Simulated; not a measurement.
System: substitution (removed Si, added Mn) in SiC.

Starting cell:
```yaml
crystal:
  lattice:
    - [0.00000, 2.18990, 2.18990]
    - [2.18990, 0.00000, 2.18990]
    - [2.18990, 2.18990, 0.00000]
  atoms:
    - { symbol: Si, position: [0.25000, 0.25000, 0.25000] }
    - { symbol: C, position: [0.00000, 0.00000, 0.00000] }
```

One of the inputs:
```
crystal:
  lattice:
    - [0.0, 4.3797259415, -4.3797259415]
    - [4.3797259415, 4.3797259415, 0.0]
    - [4.3797259415, 0.0, -4.3797259415]
  atoms:
    - { symbol: Mn, position: [0.375, 0.375, 0.375], spin: 4.0 }
    - { symbol: Si, position: [0.3737741946, 0.8762258054, 0.3737741946] }
    - { symbol: Si, position: [0.8762258054, 0.3737741946, 0.3737741946] }
    - { symbol: Si, position: [0.8762258054, 0.8762258054, 0.3737741946] }
    - { symbol: Si, position: [0.3737741946, 0.3737741946, 0.8762258054] }
    - { symbol: Si, position: [0.3737741946, 0.8762258054, 0.8762258054] }
    - { symbol: Si, position: [0.8762258054, 0.3737741946, 0.8762258054] }
    - { symbol: Si, position: [0.875, 0.875, 0.875] }
    - { symbol: C, position: [0.5033433636, 0.5033433636, -0.0100300909] }
    - { symbol: C, position: [0.5002106214, -7.02071e-05, -7.02071e-05] }
    - { symbol: C, position: [0.9999297929, 0.5002106214, -7.02071e-05] }
    - { symbol: C, position: [0.9999297929, -7.02071e-05, -7.02071e-05] }
    - { symbol: C, position: [0.5033433636, 0.5033433636, 0.5033433636] }
    - { symbol: C, position: [0.5033433636, -0.0100300909, 0.5033433636] }
    - { symbol: C, position: [0.9899699091, 0.5033433636, 0.5033433636] }
    - { symbol: C, position: [0.9999297929, -7.02071e-05, 0.5002106214] }
  host:
    lattice:
      - [0.0, 2.1898629708, 2.1898629708]
      - [2.1898629708, 0.0, 2.1898629708]
      - [2.1898629708, 2.1898629708, 0.0]
    atoms:
      - { symbol: Si, position: [0.25, 0.25, 0.25] }
      - { symbol: C, position: [0.0, 0.0, 0.0] }
total_charge: -1
basis:
  ecutwfc: 420
  xc_grid: 2
kpoints:
  mp_grid: { grid: [3, 3, 3], shift: [0.0, 0.0, 0.0] }
hamiltonian:
  xc: pbe
scf:
  occupations: { method: gaussian, width: 0.01 }
output:
  forces: true
  stress: false
  eigenvalues: true
  populations: true
  charged_corrections:
    defect_position: [0.375, 0.375, 0.375]
    epsilon: [[10.3878, 0.0, 0.0], [0.0, 10.3878, 0.0], [0.0, 0.0, 10.3878]]
  write_density: true
  write_potential: true
  elf: true
  volumetric_format: npy
magnetization:
  spin_polarized: true
relax:
  adjacent_minimum: "off"
  f_tol: 0.025
  max_steps: 45
```

Run as:
```bash
dft run input.yaml --threads 4 --pin off --max-ram 8192MiB --backend cpu --events-out ev --progress --plain --runs-dir out
```

Calculation: charge states of a point defect in a periodic supercell, each relaxed, energies over the elements' standard states with the Fermi level at the host's valence band top, point-charge and potential alignment terms added, no band filling term, levels over that top; plane waves with PAW datasets; energies extrapolated to zero smearing. Level: PBE, allowed.

| setting | value |
| --- | --- |
| host atoms in supercell | 16 |
| wave cutoff | 420 eV |
| k mesh | 3×3×3 |
| occupations | Gaussian |
| smearing width | 0.01 eV |
| k shift | (0, 0, 0) (mesh steps) |
| start displacement | 0 Å |
| defect kind | substitution |
| removed element | Si |
| added element | Mn |
| defect place | (0.25, 0.25, 0.25) (fraction of the host cell vector) |
| host gap | 1.373 eV |
| static dielectric xx yy zz | (10.39, 10.39, 10.39) |

Predict the formation energy of each charge state against the Fermi level.

The stable charge changes at 0.57 eV (+1/0) above the valence band top. Of the charges run, the lowest is +1 at the valence band top, 0 at mid-gap and 0 at the conduction band bottom, 1.37 eV higher. With the Fermi level at mid-gap the formation energy is 2.7 eV against the elements' standard states.

```tsv
charge	formation energy with the Fermi level at the valence band top (eV)
+1	2.17
0	2.74
-1	4.51
```

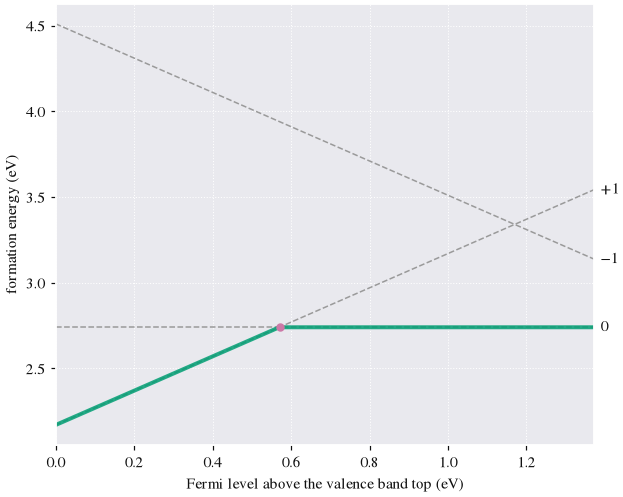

The thick line follows the lowest charge state; the axis spans the host's computed gap.

Note: charged cell in a neutralising background; coarse k mesh; fractional moment from partly filled bands; narrow smearing for a metal; odd k mesh can miss points on the zone edge; potential alignment in doubt; small supercell; symmetry that the supercell leaves at the site kept.

Wall-clock times with 16 atoms in the input: PBE single point, 0.99 s; PBE relaxation (3 runs), 12 to 14 s each. They ran on 4 threads of AMD EPYC 7R43 (Zen 3). This isn't a like-for-like benchmark. The machines were shared, and the program was a development build.
